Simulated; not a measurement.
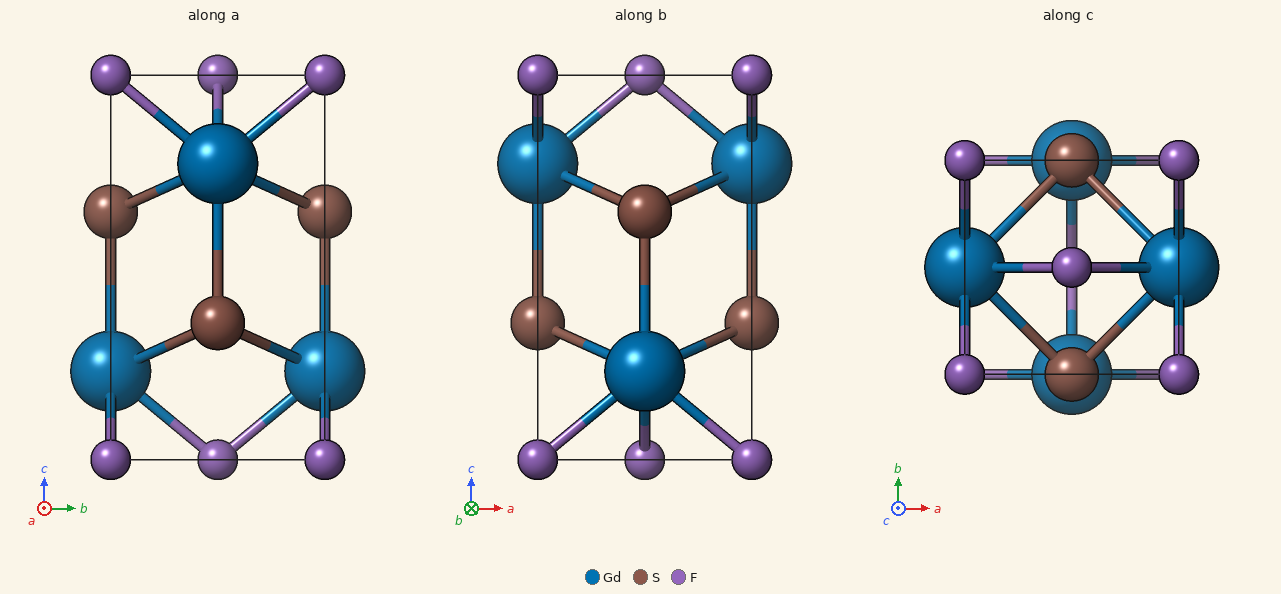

Ball-and-stick drawing of the structure, looking along the a axis, along the b axis and along the c axis. Atoms at the boundary of the conventional unit cell (the box) are drawn once for each face, edge or corner they touch.

The composition is GdSF.

Question: Give the prototype.

Answer: PbFCl type.

Question: What kind of network do the bonds form?

Answer: The bonds build a three-dimensional framework.

Provenance: a structure as deposited in the Crystallography Open Database. Earlier steps of the study may have refined or changed the cell and positions. The program was used for an electronic-structure calculation on it.

Run time: the PBE single point behind this (6 atoms in its input) took 22 s of wall time on 4 threads of Arm Neoverse V2, with a peak memory of 0.64 GiB. The host was shared with other jobs. The program was a development build.
